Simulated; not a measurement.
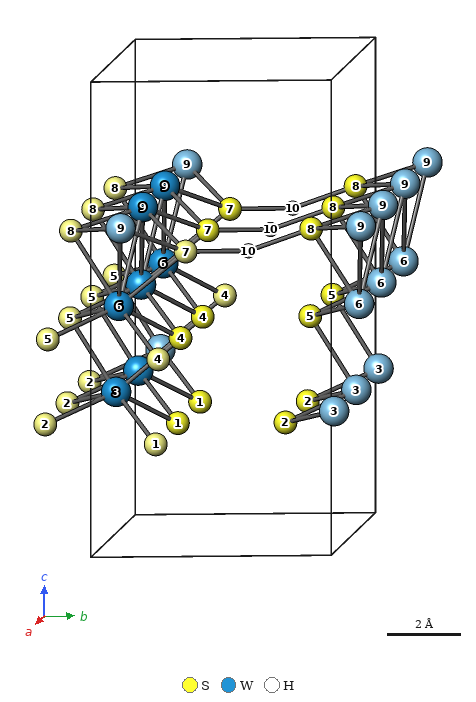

Fig. 1: The structure as given in the input (ball-and-stick view of the 2 × 1 repeat of the cell, with the vacuum cut short, seen slightly off an axis; neighbours outside the cell are drawn fainter; atoms are numbered from 1 in the order of the input). An atom can appear more than once, as a periodic image.

**Geometry relaxation of W3HS6 (part 1 of 3)**

The run: geometry relaxation of W3HS6 (slab, 10 atoms in the cell). Method and program: DFT PBEsol, scalar-relativistic, plane waves, PAW, spin-polarised.

The structure derives from an entry of the Crystallography Open Database. The input holds or restrains some coordinates. It belongs to a series of runs on one base structure; here: H put at a bridge S-S site. Figures and captions count atoms from 1; the log counts them from 0 in places.

### The input
```yaml
crystal:
  lattice:
    - [3.1476068045, 0.0, 0.0]
    - [-1.5738034023, 6.4349390115, 0.0]
    - [0.0, 0.0, 25.5179716437]
  atoms:
    - { symbol: S, position: [0.14145359, 0.28290718, 0.3330985753] }
    - { symbol: S, position: [0.9004252594, 0.8008505187, 0.3504372185] }
    - { symbol: W, position: [0.5308948236, 0.0617896473, 0.3770198047] }
    - { symbol: S, position: [0.6713612265, 0.342722453, 0.4388513177] }
    - { symbol: S, position: [0.4303328959, 0.8606657918, 0.4561899608] }
    - { symbol: W, position: [0.0610648095, 0.1222307704, 0.4839122995] }
    - { symbol: S, position: [0.2066757929, 0.4135705099, 0.5463711075] }
    - { symbol: S, position: [0.9564383814, 0.9131055188, 0.5646020387] }
    - { symbol: W, position: [0.5890163075, 0.1782317724, 0.5813716533] }
    - { symbol: H, position: [1.0815570871, 0.6633380143, 0.5437511083], spin: 1.0 }
basis:
  ecutwfc: 420
kpoints:
  mp_grid: { grid: [9, 4, 1] }
hamiltonian:
  xc: pbesol
scf:
  occupations: { method: gaussian, width: 0.05 }
output:
  forces: true
  eigenvalues: true
  populations: true
  write_density: true
  write_potential: true
  elf: true
  volumetric_format: npy
magnetization:
  spin_polarized: true
relax:
  adjacent_minimum: "off"
  f_tol: 0.03
  max_steps: 70
  constraints: [{ sites: [0, 1, 2, 3, 4] }]
efield:
  axis: 3
  dipole_correction: true
  ramp_width: 0.04
```

Machine: 2 threads of Intel Xeon (Granite Rapids), 192 GiB of memory available, shared host.

Run as:
```bash
dft run input.yaml --threads 2 --pin off --max-ram 5120MiB --backend cpu --events-out ev --progress --plain --runs-dir out
```

### Log
```
Engine: dft, x86_64-unknown-linux-gnu
Pseudopotentials: kind: paw
Pseudopotential: S, paw, valence charge 6, recommended cutoff 420 eV (normal), S.paw
Pseudopotential: W, paw, valence charge 14, recommended cutoff 420 eV (normal), W.paw
Pseudopotential: H, paw, valence charge 1, recommended cutoff 420 eV (normal), H.paw
Functional definition: PBEsol
  exchange = pbesol_x
  correlation = pbesol_c
Crystal: 10 atoms, lattice volume = 516.858 Å³
Basis set: ecut = 420 eV, 10069 PW (Γ), exchange–correlation on 48×90×360 points (8 copies of the dense FFT grid, shifted against one another)
Bands: 50, of which v1, the nominal top of the filled ones, is band 40 counted from 1 (39 counted from 0)
Symmetry: 1 space group operations
k-points: 19 of 36 (time reversal used)
Non-local potential: S, projectors of the file, l = 0: 2, l = 1: 2, l = 2: 2
Non-local potential: W, projectors of the file, l = 0: 3, l = 1: 2, l = 2: 2, l = 3: 1
Non-local potential: H, projectors of the file, l = 0: 2, l = 1: 1
PAW form: soft (Blöchl's): semilocal exchange-correlation on the pseudo side does not see the compensation charge
PAW frozen core: S, regenerated for the run's functional, and the local potential with it (the file was generated under x = pbe(κ = 0.804, μ = 0.2195149727645171), c = pbe(β = 0.06672455060314922))
PAW frozen core: W, regenerated for the run's functional, and the local potential with it (the file was generated under x = pbe(κ = 0.804, μ = 0.2195149727645171), c = pbe(β = 0.06672455060314922))
PAW one-centre angular grid: S, 110 points (default); XC on 64 Gauss nodes
PAW one-centre angular grid: W, 590 points (default); XC on 64 Gauss nodes
PAW one-centre angular grid: H, 110 points (default); XC on 64 Gauss nodes
Initial density: superposition of atomic densities (neutral atoms: chi_scale 0, normalization atom)
Starting moments: Σ|m| = 1 μB on 1 of 10 sites
Initial wavefunctions: pseudopotential atomic-orbital guess
Functional: x = pbesol(κ = 0.804, μ = 0.12345679012345678), c = pbesol(β = 0.046)
SCF iter   1: F=—  HF=-36098.264400 eV  |F-HF|=—  |Δ(HF+E_count)|=         —  Δρ=1.55e-2 (↑1.55e-2 ↓1.53e-2)  dr2=1.84e1  dr2_m=1.53e-1  M=0.501 μB ∫|m|=0.598 μB  β_m=0.30  ethr=3.10e-3  p=-0.000 e·Å  D=-3.61e-7 V/Å  ΔV_dip=0.00 eV  dr2_dipole=5.48e0  V_vac-E_F(+/−)=5.81/5.81 eV  ⟨swp⟩=9.1  Hψ=9203  notcnv=0  defer=5
efield: sawtooth ramp at fractional position 0.9372 (placed from the atoms, in the widest stretch of the axis that holds none; the zero of the levels goes with the place), width 0.0400; the density the first Hamiltonian is built on has a dipole p = -0.000 e·Å; the dipole correction subtracts the counter field D = -3.61e-7 V/Å, which shifts the + side's vacuum level by +0.00 eV against the − side's; the planar-averaged density in the ramp window peaks in size at 4.6e-7 e/Å³
preconditioner: auto → LDOS  [metal: Δε(μ)=0.029 eV  Ē_g=8.314 eV  σ=0.050 eV  W_gap=0.30  n_scr=52 (ndim 8)  ℏωp=12.1 eV  f_vac=0.616  D(μ)=6.13/eV (n_scr^D=28)]
spin=Collinear: LDOS preconditioning applied to the charge; magnetization (m = ρ↑ − ρ↓) channel mixes plain (no charge-response kernel on spin).
SCF iter   2: F=—  HF=-36096.865227 eV  |F-HF|=—  |Δ(HF+E_count)|=    1.40e0  Δρ=1.03e-2 (↑1.01e-2 ↓1.03e-2)  dr2=7.66e0  dr2_m=1.05e-1  M=0.401 μB ∫|m|=0.529 μB  β_m=0.30  ethr=3.10e-3  p=0.049 e·Å  D=1.72e-2 V/Å  ΔV_dip=-0.44 eV  dr2_dipole=2.45e0  V_vac-E_F(+/−)=5.41/5.85 eV  ⟨swp⟩=2.5  Hψ=3333  notcnv=0  defer=121  κ⁻¹=1.0e0(r=1)
SCF iter   3: F=—  HF=-36096.323799 eV  |F-HF|=—  |Δ(HF+E_count)|=   5.41e-1  Δρ=6.08e-3 (↑5.82e-3 ↓6.08e-3)  dr2=1.19e0  dr2_m=7.40e-2  M=0.355 μB ∫|m|=0.463 μB  β_m=0.30  ethr=3.10e-3  p=0.142 e·Å  D=4.98e-2 V/Å  ΔV_dip=-1.27 eV  dr2_dipole=1.55e-1  V_vac-E_F(+/−)=4.80/6.07 eV  ⟨swp⟩=3.1  Hψ=3159  notcnv=0  defer=121  κ⁻¹=1.2e-2(r=2)
SCF iter   4: F=—  HF=-36096.306843 eV  |F-HF|=—  |Δ(HF+E_count)|=   1.70e-2  Δρ=4.05e-3 (↑3.86e-3 ↓4.05e-3)  dr2=4.49e-1  dr2_m=5.05e-2  M=0.319 μB ∫|m|=0.408 μB  β_m=0.30  ethr=1.50e-3  p=0.174 e·Å  D=6.11e-2 V/Å  ΔV_dip=-1.56 eV  dr2_dipole=6.27e-2  V_vac-E_F(+/−)=4.63/6.19 eV  ⟨swp⟩=2.3  Hψ=2515  notcnv=0  defer=98  κ⁻¹=9.9e-3(r=3)
SCF iter   5: F=—  HF=-36096.349521 eV  |F-HF|=—  |Δ(HF+E_count)|=   4.27e-2  Δρ=3.20e-3 (↑2.95e-3 ↓3.20e-3)  dr2=4.37e-1  dr2_m=3.42e-2  M=0.300 μB ∫|m|=0.384 μB  β_m=0.30  ethr=5.69e-4  p=0.166 e·Å  D=5.83e-2 V/Å  ΔV_dip=-1.49 eV  dr2_dipole=1.55e-1  V_vac-E_F(+/−)=4.72/6.21 eV  ⟨swp⟩=1.8  Hψ=1921  notcnv=0  defer=101  κ⁻¹=8.0e-3(r=4)
SCF iter   6: F=—  HF=-36096.380745 eV  |F-HF|=—  |Δ(HF+E_count)|=   3.12e-2  Δρ=3.24e-3 (↑3.21e-3 ↓3.24e-3)  dr2=9.90e-1  dr2_m=2.37e-2  M=0.299 μB ∫|m|=0.371 μB  β_m=0.30  ethr=5.54e-4  p=0.202 e·Å  D=7.09e-2 V/Å  ΔV_dip=-1.81 eV  dr2_dipole=3.04e-1  V_vac-E_F(+/−)=4.47/6.27 eV  ⟨swp⟩=2.1  Hψ=2027  notcnv=0  defer=101  κ⁻¹=7.7e-4(r=5)
SCF iter   7: F=—  HF=-36096.384958 eV  |F-HF|=—  |Δ(HF+E_count)|=   4.21e-3  Δρ=2.05e-3 (↑1.90e-3 ↓2.05e-3)  dr2=5.24e-2  dr2_m=1.62e-2  M=0.278 μB ∫|m|=0.352 μB  β_m=0.30  ethr=5.54e-4  p=0.206 e·Å  D=7.21e-2 V/Å  ΔV_dip=-1.84 eV  dr2_dipole=1.45e-2  V_vac-E_F(+/−)=4.44/6.28 eV  ⟨swp⟩=1.3  Hψ=2197  notcnv=0  defer=93  κ⁻¹=3.7e-5(r=6)
SCF iter   8: F=—  HF=-36096.395427 eV  |F-HF|=—  |Δ(HF+E_count)|=   1.05e-2  Δρ=1.63e-3 (↑1.50e-3 ↓1.63e-3)  dr2=5.47e-3  dr2_m=1.11e-2  M=0.269 μB ∫|m|=0.341 μB  β_m=1.20  ethr=6.64e-5  p=0.205 e·Å  D=7.16e-2 V/Å  ΔV_dip=-1.83 eV  dr2_dipole=8.87e-4  V_vac-E_F(+/−)=4.44/6.27 eV  ⟨swp⟩=2.0  Hψ=2785  notcnv=0  defer=94
Mixer restart at iter 8: flushing history
spin-set hold released at iteration 8 (site moments contracting): the magnetisation degrees of freedom join the quasi-Newton model from the next iteration; the mixer history was flushed
SCF iter   9: F=—  HF=-36096.419166 eV  |F-HF|=—  |Δ(HF+E_count)|=   2.37e-2  Δρ=6.43e-4 (↑5.84e-4 ↓6.43e-4)  dr2=3.33e-3  dr2_m=1.42e-3  M=0.258 μB ∫|m|=0.334 μB  β_m=0.38  ethr=6.92e-6  p=0.206 e·Å  D=7.20e-2 V/Å  ΔV_dip=-1.84 eV  dr2_dipole=8.68e-5  V_vac-E_F(+/−)=4.43/6.27 eV  ⟨swp⟩=3.0  Hψ=3719  notcnv=0  defer=94
density mixer auto → msr1: a metal under ldos (density of states about μ 1.10 of a free-electron gas's, 52 screened modes)
SCF iter  10: F=—  HF=-36096.423026 eV  |F-HF|=—  |Δ(HF+E_count)|=   3.86e-3  Δρ=4.41e-4 (↑4.41e-4 ↓3.61e-4)  dr2=2.67e-3  dr2_m=5.22e-4  M=0.274 μB ∫|m|=0.362 μB  β_m=0.69  ethr=4.21e-6  p=0.207 e·Å  D=7.25e-2 V/Å  ΔV_dip=-1.85 eV  dr2_dipole=1.74e-5  V_vac-E_F(+/−)=4.42/6.27 eV  ⟨swp⟩=2.3  Hψ=2963  notcnv=0  defer=97
SCF iter  11: F=—  HF=-36096.426122 eV  |F-HF|=—  |Δ(HF+E_count)|=   3.10e-3  Δρ=5.01e-4 (↑5.01e-4 ↓4.02e-4)  dr2=1.09e-3  dr2_m=8.71e-4  M=0.370 μB ∫|m|=0.483 μB  β_m=0.84  ethr=3.39e-6  p=0.210 e·Å  D=7.36e-2 V/Å  ΔV_dip=-1.88 eV  dr2_dipole=1.05e-8  V_vac-E_F(+/−)=4.39/6.27 eV  ⟨swp⟩=2.0  Hψ=2941  notcnv=0  defer=97
SCF iter  12: F=—  HF=-36096.429851 eV  |F-HF|=—  |Δ(HF+E_count)|=   3.73e-3  Δρ=7.06e-4 (↑7.06e-4 ↓5.74e-4)  dr2=7.04e-4  dr2_m=1.86e-3  M=0.509 μB ∫|m|=0.652 μB  β_m=0.44  ethr=1.37e-6  p=0.213 e·Å  D=7.46e-2 V/Å  ΔV_dip=-1.90 eV  dr2_dipole=4.29e-6  V_vac-E_F(+/−)=4.36/6.26 eV  ⟨swp⟩=2.5  Hψ=3269  notcnv=0  defer=98
SCF iter  13: F=-36096.440878 eV  HF=-36096.437703 eV  |F-HF|=3.17e-3  |Δ(HF+E_count)|=   7.85e-3  Δρ=9.85e-4 (↑9.85e-4 ↓7.68e-4)  dr2=1.55e-3  dr2_m=3.43e-3  M=0.714 μB ∫|m|=0.900 μB  β_m=0.45  ethr=8.91e-7  p=0.216 e·Å  D=7.57e-2 V/Å  ΔV_dip=-1.93 eV  dr2_dipole=1.19e-6  V_vac-E_F(+/−)=4.33/6.26 eV  ⟨swp⟩=3.0  Hψ=3621  notcnv=0  defer=98
SCF iter  14: F=-36096.453403 eV  HF=-36096.450934 eV  |F-HF|=2.47e-3  |Δ(HF+E_count)|=   1.32e-2  Δρ=1.01e-3 (↑1.01e-3 ↓8.01e-4)  dr2=2.67e-3  dr2_m=3.39e-3  M=0.973 μB ∫|m|=1.231 μB  β_m=0.98  ethr=8.91e-7  p=0.221 e·Å  D=7.74e-2 V/Å  ΔV_dip=-1.97 eV  dr2_dipole=1.85e-4  V_vac-E_F(+/−)=4.27/6.25 eV  ⟨swp⟩=3.3  Hψ=4425  notcnv=0  defer=98
SCF iter  15: F=-36096.451770 eV  HF=-36096.449685 eV  |F-HF|=2.08e-3  |Δ(HF+E_count)|=   1.25e-3  Δρ=9.98e-4 (↑9.98e-4 ↓7.45e-4)  dr2=2.81e-3  dr2_m=3.39e-3  M=0.951 μB ∫|m|=1.211 μB  β_m=0.99  ethr=8.91e-7  p=0.224 e·Å  D=7.83e-2 V/Å  ΔV_dip=-2.00 eV  dr2_dipole=1.19e-5  V_vac-E_F(+/−)=4.25/6.25 eV  ⟨swp⟩=2.2  Hψ=3448  notcnv=0  defer=98
SCF iter  16: F=-36096.458838 eV  HF=-36096.456606 eV  |F-HF|=2.23e-3  |Δ(HF+E_count)|=   6.92e-3  Δρ=9.76e-4 (↑9.76e-4 ↓7.10e-4)  dr2=2.12e-3  dr2_m=3.25e-3  M=1.105 μB ∫|m|=1.415 μB  β_m=0.20  ethr=8.91e-7  p=0.231 e·Å  D=8.09e-2 V/Å  ΔV_dip=-2.06 eV  dr2_dipole=1.35e-4  V_vac-E_F(+/−)=4.18/6.24 eV  ⟨swp⟩=2.9  Hψ=3458  notcnv=0  defer=98
SCF iter  17: F=-36096.461180 eV  HF=-36096.461780 eV  |F-HF|=6.00e-4  |Δ(HF+E_count)|=   5.17e-3  Δρ=9.01e-4 (↑9.01e-4 ↓5.80e-4)  dr2=3.58e-3  dr2_m=2.44e-3  M=1.212 μB ∫|m|=1.560 μB  β_m=0.77  ethr=8.91e-7  p=0.236 e·Å  D=8.27e-2 V/Å  ΔV_dip=-2.11 eV  dr2_dipole=8.07e-4  V_vac-E_F(+/−)=4.13/6.24 eV  ⟨swp⟩=2.7  Hψ=3333  notcnv=0  defer=108
SCF iter  18: F=-36096.329354 eV  HF=-36096.469618 eV  |F-HF|=1.40e-1  |Δ(HF+E_count)|=   7.84e-3  Δρ=1.57e-3 (↑1.57e-3 ↓8.72e-4)  dr2=1.10e-1  dr2_m=3.09e-3  M=1.442 μB ∫|m|=2.017 μB  β_m=0.77  ethr=8.91e-7  p=0.253 e·Å  D=8.85e-2 V/Å  ΔV_dip=-2.26 eV  dr2_dipole=4.40e-2  V_vac-E_F(+/−)=3.99/6.25 eV  ⟨swp⟩=3.9  Hψ=4874  notcnv=0  defer=120  recentre
SCF iter  19: F=-36096.431586 eV  HF=-36096.469618 eV  |F-HF|=3.80e-2  |Δ(HF+E_count)|=   2.54e-7  Δρ=9.67e-4 (↑9.67e-4 ↓2.82e-4)  dr2=3.05e-2  dr2_m=1.27e-3  M=1.384 μB ∫|m|=1.832 μB  β_m=0.77  ethr=8.91e-7  p=0.246 e·Å  D=8.60e-2 V/Å  ΔV_dip=-2.19 eV  dr2_dipole=1.20e-2  V_vac-E_F(+/−)=4.05/6.24 eV  ⟨swp⟩=3.1  Hψ=4217  notcnv=0  defer=129  recentre
SCF iter  20: F=-36096.451536 eV  HF=-36096.468792 eV  |F-HF|=1.73e-2  |Δ(HF+E_count)|=   8.26e-4  Δρ=7.01e-4 (↑7.01e-4 ↓2.79e-4)  dr2=1.43e-2  dr2_m=9.12e-4  M=1.356 μB ∫|m|=1.759 μB  β_m=0.22  ethr=8.91e-7  p=0.241 e·Å  D=8.43e-2 V/Å  ΔV_dip=-2.15 eV  dr2_dipole=5.19e-3  V_vac-E_F(+/−)=4.09/6.24 eV  ⟨swp⟩=2.0  Hψ=3295  notcnv=0  defer=124  recentre
SCF iter  21: F=-36096.463646 eV  HF=-36096.464022 eV  |F-HF|=3.75e-4  |Δ(HF+E_count)|=   4.77e-3  Δρ=7.42e-4 (↑7.42e-4 ↓5.05e-4)  dr2=2.52e-3  dr2_m=1.75e-3  M=1.247 μB ∫|m|=1.597 μB  β_m=0.58  ethr=8.91e-7  p=0.236 e·Å  D=8.25e-2 V/Å  ΔV_dip=-2.10 eV  dr2_dipole=5.08e-4  V_vac-E_F(+/−)=4.13/6.24 eV  ⟨swp⟩=2.9  Hψ=3421  notcnv=0  defer=124
SCF iter  22: F=-36096.463789 eV  HF=-36096.468537 eV  |F-HF|=4.75e-3  |Δ(HF+E_count)|=   4.52e-3  Δρ=4.71e-4 (↑4.71e-4 ↓2.58e-4)  dr2=4.30e-3  dr2_m=5.60e-4  M=1.335 μB ∫|m|=1.727 μB  β_m=0.91  ethr=8.91e-7  p=0.235 e·Å  D=8.21e-2 V/Å  ΔV_dip=-2.10 eV  dr2_dipole=1.34e-3  V_vac-E_F(+/−)=4.14/6.23 eV  ⟨swp⟩=2.8  Hψ=3485  notcnv=0  defer=124
SCF iter  23: F=-36096.467248 eV  HF=-36096.469563 eV  |F-HF|=2.31e-3  |Δ(HF+E_count)|=   1.03e-3  Δρ=1.73e-4 (↑1.73e-4 ↓1.55e-4)  dr2=1.92e-3  dr2_m=6.62e-5  M=1.386 μB ∫|m|=1.819 μB  β_m=0.96  ethr=8.91e-7  p=0.230 e·Å  D=8.07e-2 V/Å  ΔV_dip=-2.06 eV  dr2_dipole=5.86e-4  V_vac-E_F(+/−)=4.17/6.23 eV  ⟨swp⟩=2.7  Hψ=3385  notcnv=0  defer=128
SCF iter  24: F=-36096.467680 eV  HF=-36096.469685 eV  |F-HF|=2.00e-3  |Δ(HF+E_count)|=   1.23e-4  Δρ=1.64e-4 (↑1.64e-4 ↓6.91e-5)  dr2=1.55e-3  dr2_m=3.32e-5  M=1.388 μB ∫|m|=1.808 μB  β_m=0.77  ethr=8.91e-7  p=0.228 e·Å  D=7.99e-2 V/Å  ΔV_dip=-2.04 eV  dr2_dipole=5.84e-4  V_vac-E_F(+/−)=4.18/6.22 eV  ⟨swp⟩=2.4  Hψ=3375  notcnv=0  defer=131
SCF iter  25: F=-36096.469001 eV  HF=-36096.469618 eV  |F-HF|=6.16e-4  |Δ(HF+E_count)|=   6.73e-5  Δρ=8.71e-5 (↑8.71e-5 ↓2.55e-5)  dr2=4.61e-4  dr2_m=9.57e-6  M=1.388 μB ∫|m|=1.809 μB  β_m=0.89  ethr=8.91e-7  p=0.229 e·Å  D=8.03e-2 V/Å  ΔV_dip=-2.05 eV  dr2_dipole=1.89e-4  V_vac-E_F(+/−)=4.17/6.22 eV  ⟨swp⟩=1.8  Hψ=2240  notcnv=0  defer=134
SCF iter  26: F=-36096.469550 eV  HF=-36096.469608 eV  |F-HF|=5.80e-5  |Δ(HF+E_count)|=   1.01e-5  Δρ=2.72e-5 (↑2.72e-5 ↓1.25e-5)  dr2=4.49e-5  dr2_m=8.64e-7  M=1.387 μB ∫|m|=1.810 μB  β_m=0.75  ethr=5.84e-7  p=0.230 e·Å  D=8.07e-2 V/Å  ΔV_dip=-2.06 eV  dr2_dipole=1.76e-5  V_vac-E_F(+/−)=4.16/6.22 eV  ⟨swp⟩=1.1  Hψ=1763  notcnv=0  defer=134
SCF iter  27: F=-36096.469604 eV  HF=-36096.469606 eV  |F-HF|=2.10e-6  |Δ(HF+E_count)|=   2.09e-6  Δρ=6.13e-6 (↑6.13e-6 ↓4.82e-6)  dr2=1.92e-6  dr2_m=4.46e-8  M=1.387 μB ∫|m|=1.811 μB  ethr=2.85e-8  p=0.231 e·Å  D=8.08e-2 V/Å  ΔV_dip=-2.06 eV  dr2_dipole=5.70e-7  V_vac-E_F(+/−)=4.16/6.22 eV  ⟨swp⟩=23.8  Hψ=20884  notcnv=0
at 3 of the mixer's solves, the last at iteration 17, it left a direction of its history that read negative out of its fit and stepped the other way along it
SCF 1 converged in 27 iterations: F = -36096.469604 eV  dr2 = 1.92e-6
  greatest PAW one-centre occupation: 1.000 electrons in one spin orbital (limit 2), on the W atom at site 2 (counted from 0), in its partial waves of l = 0
relax step   1: F+E_penalty+E_count = -36096.46960352 eV  Δ(F+E_penalty+E_count) = +0.000e0 eV  max|allowed force component| = 6.953e-1 eV/Å  Δτ_max = 0.0000 Å  (27 SCF iters, dr2 threshold 2.25e-5 eV, accepted)
Initial density: handed on by an earlier stage of this run
Starting moments: Σ|m| = 1 μB on 1 of 10 sites; this step starts from the density that it was given
Initial wavefunctions: those handed on with the density
iter 1 solved again at ethr=9.21e-5 eV; its pass at ethr=3.10e-3 eV (dr2=7.28e-2 eV) is discarded
```

The PBEsol relaxation behind this (10 atoms in its input) needed 9.2 min (wall time) on 2 threads of Intel Xeon 6975P-C (Granite Rapids). The machine was shared, and the program was a development build.
